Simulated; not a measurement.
SrTiO3: single-point calculation (part 2 of 2)

Continued. System: SrTiO3 (slab, 25 atoms in the cell). Method: DFT PBEsol, scalar-relativistic, plane waves, PAW, no spin polarisation; cutoff 420 eV, 7×7×1 k-mesh, Gaussian smearing of 0.05 eV. The structure derives from an entry of the Crystallography Open Database. It belongs to a series of runs on one base structure; here: repeats removed: -2.

### Output, continued
```
  k-point 0: bands = ["-51.8284", "-51.8262", "-51.8253", "-51.7912", "-51.7867", "-29.5405", "-28.3934", "-28.3682", "-28.3419", "-28.3136", "-28.2297", "-28.2133", "-28.2133", "-28.2114", "-28.2114", "-28.2066", "-28.2066", "-28.1945", "-28.1945", "-28.1897", "-28.1617", "-28.1523", "-28.0543", "-28.0543", "-27.9642", "-13.4189", "-13.2881", "-13.1832", "-13.1286", "-12.4274", "-12.2001", "-12.1294", "-12.1094", "-12.0884", "-12.0514", "-12.0322", "-11.8965", "-11.8076", "-11.4502", "-11.4096", "-11.4096", "-11.3462", "-11.3214", "-10.3360", "-10.3360", "-10.2963", "-10.2963", "-10.2678", "-10.2678", "-10.2241", "-10.0206", "-10.0206", "-10.0167", "-9.8124", "-9.5834", "0.0177", "0.3935", "0.8672", "1.2533", "1.2953", "1.2953", "1.3624", "1.3624", "1.3846", "1.3846", "1.4212", "1.4212", "1.5953", "1.8755", "1.8755", "1.9183", "2.0465", "2.0465", "2.2480", "2.3300", "2.3440", "2.3440", "2.4206", "2.6807", "2.6855", "2.6855", "2.7329", "2.9344", "2.9701", "2.9701", "3.0679", "3.0679", "3.1719", "3.5505", "3.5505", "3.6300", "3.6300", "3.6528", "3.6802", "3.7516", "3.7516", "3.8712", "3.8712", "4.4655", "4.4655", "6.1216", "6.1646", "6.2220", "6.2367", "6.2476", "6.2476", "6.2700", "6.6306", "6.6306", "6.6641", "7.1420", "7.1420", "7.6351", "7.6351", "7.9006", "7.9435", "7.9895", "7.9895", "8.6369", "8.7210", "8.7291", "8.7386", "8.7788", "8.9889", "9.0820"]
  k-point 1: bands = ["-51.8281", "-51.8259", "-51.8251", "-51.7910", "-51.7865", "-29.5368", "-28.3821", "-28.3626", "-28.3420", "-28.3223", "-28.2456", "-28.2274", "-28.2251", "-28.2158", "-28.2126", "-28.2108", "-28.2060", "-28.2002", "-28.1939", "-28.1774", "-28.1626", "-28.1539", "-28.0727", "-28.0538", "-27.9561", "-13.3304", "-13.1930", "-13.1377", "-13.1044", "-12.4192", "-12.2334", "-12.1447", "-12.1066", "-12.0867", "-12.0513", "-12.0310", "-11.9442", "-11.8181", "-11.7830", "-11.4059", "-11.4011", "-11.2997", "-10.9767", "-10.3257", "-10.2858", "-10.2566", "-10.2511", "-10.2011", "-10.1962", "-10.1648", "-10.0276", "-10.0095", "-9.9189", "-9.8439", "-9.6142", "0.0026", "0.3565", "0.7480", "0.8854", "1.0235", "1.1064", "1.1424", "1.1737", "1.2911", "1.3034", "1.3525", "1.3607", "1.3711", "1.4079", "1.6519", "1.7821", "1.8885", "1.9506", "2.1049", "2.2173", "2.2335", "2.3649", "2.4775", "2.5433", "2.6787", "2.7725", "2.8504", "2.8590", "2.9718", "3.0124", "3.0344", "3.0650", "3.0928", "3.2233", "3.2705", "3.2992", "3.3319", "3.4074", "3.4098", "3.5750", "3.6196", "3.7166", "3.7377", "4.0657", "4.1581", "6.2718", "6.3963", "6.5712", "6.5821", "6.6456", "6.6563", "6.6776", "6.6855", "6.8875", "7.1135", "7.1598", "7.2534", "7.6444", "7.6725", "7.9850", "7.9931", "8.0101", "8.1494", "8.9298", "8.9942", "9.0960", "9.1254", "9.1334", "9.3929", "9.4600"]
  k-point 2: bands = ["-51.8275", "-51.8253", "-51.8245", "-51.7905", "-51.7859", "-29.5286", "-28.3710", "-28.3508", "-28.3469", "-28.3315", "-28.2692", "-28.2571", "-28.2490", "-28.2312", "-28.2112", "-28.2094", "-28.2046", "-28.1973", "-28.1925", "-28.1796", "-28.1648", "-28.1585", "-28.1089", "-28.0526", "-27.9431", "-13.2311", "-13.1449", "-13.0275", "-12.9437", "-12.4127", "-12.3413", "-12.1849", "-12.1148", "-12.0978", "-12.0209", "-12.0063", "-11.9733", "-11.9483", "-11.7018", "-11.3887", "-11.3818", "-11.2243", "-10.6318", "-10.3023", "-10.2619", "-10.2312", "-10.2265", "-10.0895", "-10.0194", "-9.9955", "-9.9843", "-9.9338", "-9.8993", "-9.7264", "-9.6622", "-0.0489", "0.0476", "0.2479", "0.3286", "0.4598", "0.5145", "0.5989", "0.6497", "0.8584", "1.0067", "1.2453", "1.2888", "1.2921", "1.3311", "1.3469", "1.3837", "1.5707", "1.5872", "1.7207", "1.8424", "1.9475", "2.1484", "2.1620", "2.2808", "2.3739", "2.4201", "2.4628", "2.5860", "2.6337", "2.6733", "2.7331", "2.7852", "2.8935", "3.0201", "3.0738", "3.1801", "3.2689", "3.3234", "3.5350", "3.5478", "3.5988", "3.6564", "3.7248", "3.7484", "3.8230", "6.3355", "6.6897", "6.9115", "7.1728", "7.4145", "7.4405", "7.4434", "7.4626", "7.4807", "7.5299", "7.6697", "7.6909", "7.9145", "7.9349", "8.0046", "8.1215", "8.1925", "8.7103", "9.0061", "9.2768", "9.4308", "9.5293", "9.5985", "9.8944", "10.1920"]
  k-point 9: bands = ["-51.8257", "-51.8235", "-51.8227", "-51.7888", "-51.7840", "-29.5027", "-28.3263", "-28.3091", "-28.2942", "-28.2830", "-28.2808", "-28.2805", "-28.2759", "-28.2756", "-28.2737", "-28.2653", "-28.2528", "-28.2472", "-28.2241", "-28.2226", "-28.2067", "-28.1678", "-28.1185", "-28.1166", "-27.9419", "-12.5836", "-12.4695", "-12.3176", "-12.3092", "-12.1549", "-12.1244", "-12.0423", "-11.9993", "-11.9787", "-11.8655", "-11.8447", "-11.8288", "-11.7248", "-11.5192", "-11.3329", "-11.1779", "-11.1485", "-11.0998", "-10.5026", "-10.4748", "-10.4665", "-10.3485", "-10.3036", "-10.2433", "-10.1735", "-10.0322", "-10.0256", "-9.9545", "-9.8198", "-9.7959", "-0.3617", "-0.2931", "-0.2627", "-0.2134", "-0.2055", "-0.1259", "0.0527", "0.1071", "0.1189", "0.1336", "0.1462", "0.1525", "0.3756", "0.4201", "0.4801", "0.5275", "0.5819", "0.6501", "0.6537", "0.6835", "0.8724", "0.9089", "1.0706", "1.1262", "1.1956", "1.3172", "1.7345", "1.7955", "2.1410", "2.7577", "2.8017", "2.8325", "3.1653", "3.2089", "3.5570", "3.6007", "3.8873", "3.9150", "3.9881", "4.1001", "4.1027", "4.1259", "4.1673", "4.1772", "5.1272", "8.0695", "8.1021", "8.1694", "8.2151", "8.3095", "8.3610", "8.4680", "8.4862", "8.5197", "8.5442", "8.5877", "8.6246", "8.6704", "8.6836", "8.6947", "8.9731", "9.0507", "9.3676", "9.9595", "10.0753", "10.6387", "10.9622", "11.1483", "11.4143", "11.5236"]
```

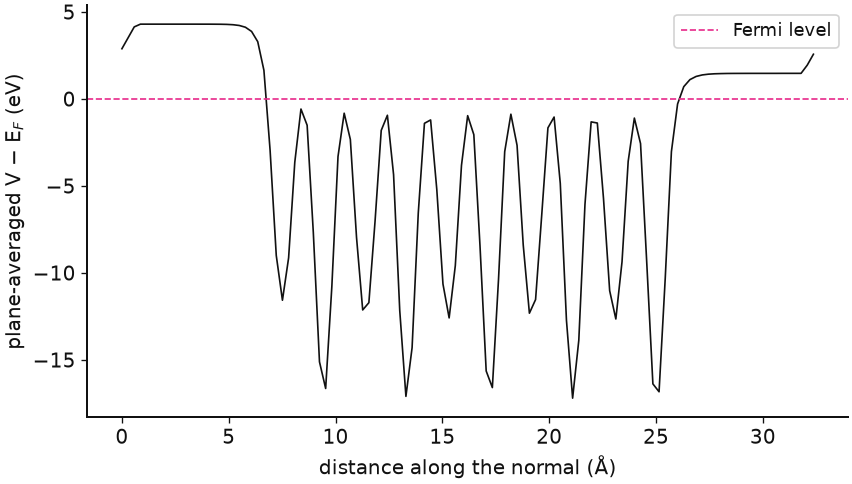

Fig. 1: Plane average of the electrostatic potential energy of an electron across the cell, from the Fermi level. The vacuum level lies 1.47 eV above the Fermi level on the upper side and 4.30 eV on the lower.

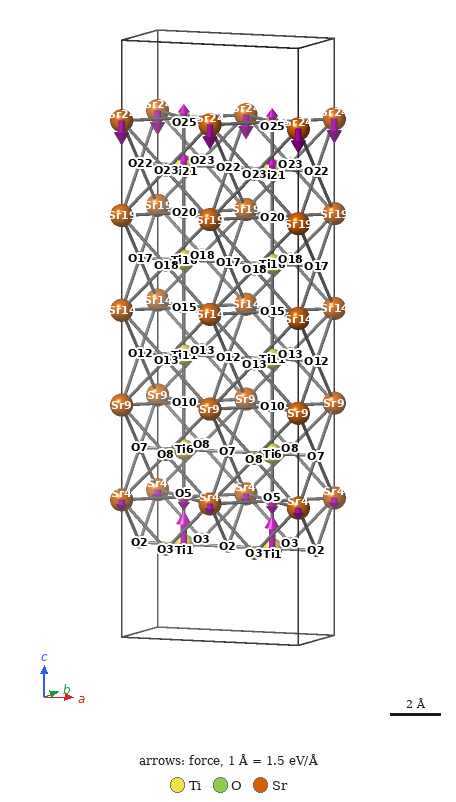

Fig. 2: Forces on the atoms as pink arrows (ball-and-stick view of the 2 × 1 repeat of the cell, with the vacuum cut short, seen slightly off an axis; atoms are numbered from 1 in the order of the input); the smallest are left out. The largest act on Ti1 (2.06 eV/Å); Sr24 (1.53 eV/Å); O5, O25 (0.85 eV/Å); Ti21 (0.76 eV/Å), among others. The geometry is not a stationary point of this energy.

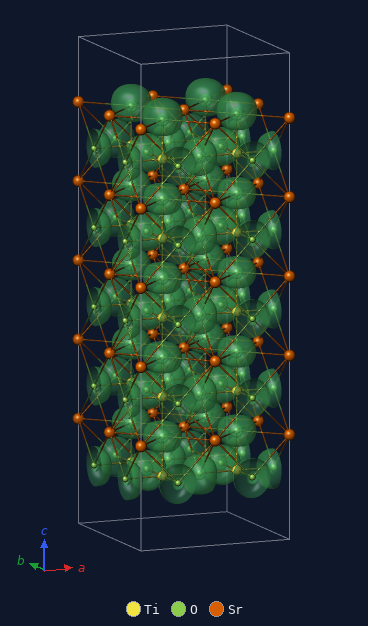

Fig. 3: Isosurface of the electron localisation function at 0.65 (green), seen slightly off an axis. Core shells and regions of very low density are left out. Sticks mark near contacts. Profiles from the grid: Ti–O (1.95 Å): the ELF is about 0.20 at the midpoint. Sr–O (2.75 Å): the ELF is about 0.05 at the midpoint, which marks ionic bonding with no shared pair. The plotted fields are those of the smooth pseudo-waves, so they aren't physical inside the PAW spheres.

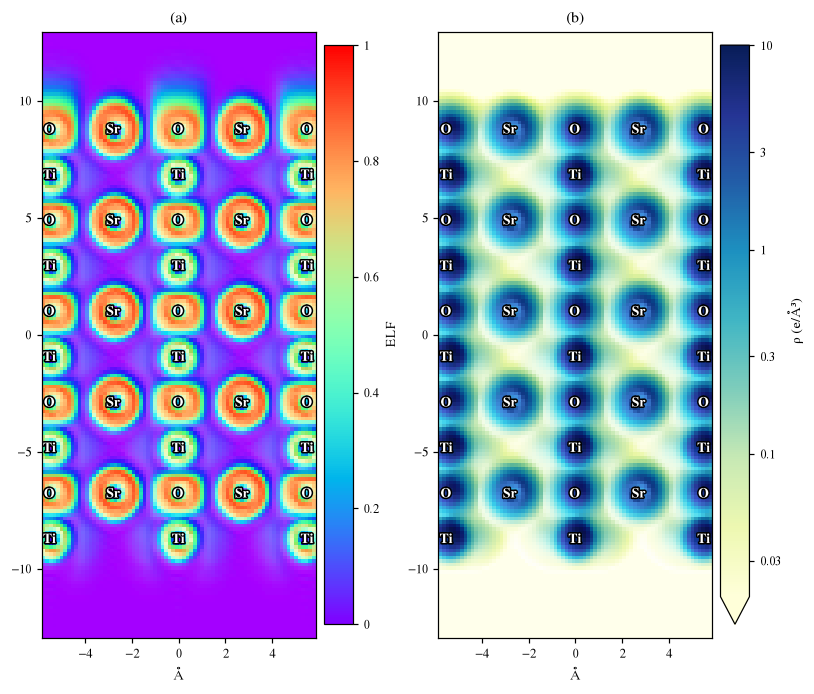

Fig. 4: (a) electron localisation function; (b) valence charge density (pseudo) on the (110) plane of the calculation cell, a cut from vacuum to vacuum. Ti–O (1.95 Å): ρ is about 0.72 e/Å³ halfway; the ELF is about 0.20 at the midpoint. Sr–O (2.75 Å): ρ at the midpoint is about 0.15 e/Å³; the ELF is about 0.05 at the midpoint, as expected for ionic bonding with no shared pair. The density dies away to nearly zero in the vacuum. The strong features right at Ti and Sr lie inside the PAW spheres (semicore, d or f shells) and say nothing about bonding.

Time and hardware: the PBEsol single point behind this (25 atoms in its input) took 59 s of wall time on 2 threads of Intel Xeon Platinum 8488C (Sapphire Rapids), with a peak memory of 1.3 GiB. Command: `dft run input.yaml --threads 2 --pin off --max-ram 5120MiB --backend cpu --events-out ev --progress --plain --runs-dir out`. The host was shared, and the program was a development build.
